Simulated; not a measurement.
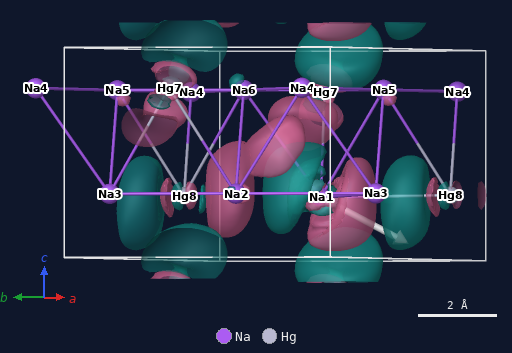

Figure. Na3Hg. Na1 was moved by 0.10 Å roughly along [1 −2 −2] in the axes of the cell drawn (arrow, not to scale). Change of the density less the rigid motion of the neutral atom's own density: teal surfaces at +0.0003 and pink ones at −0.0003 e/Å³, in the cell of the calculation (origin moved) seen at an oblique angle.

Space group P6_3/mmc. The cell comes from a database of computed structures, not from a measurement.

Level of theory: DFT PBE, scalar-relativistic, plane waves, PAW.

Core electrons are frozen (PAW), so the fields are smoothed inside the atomic spheres.

**How do the electrons respond beyond following the atom?**

About 0.02 e is rearranged in the cell. Outside the cores the largest gain, 0.002 e/Å³, lies 1.0 Å from a mercury nucleus, and the largest loss lies there too, on other sides.

**What restoring force does the calculation give for this move?**

The force on it changes by 0.10 eV/Å along the move, against it: a stiffness of about 1 eV/Å² for this sublattice shift.

Time and hardware: of two timed runs behind this (inputs of 8 atoms), the shorter took 53 s of wall time and the longer 2.1 min, on 2 threads of Arm Neoverse N1. The hosts were shared, and the program was a development build.
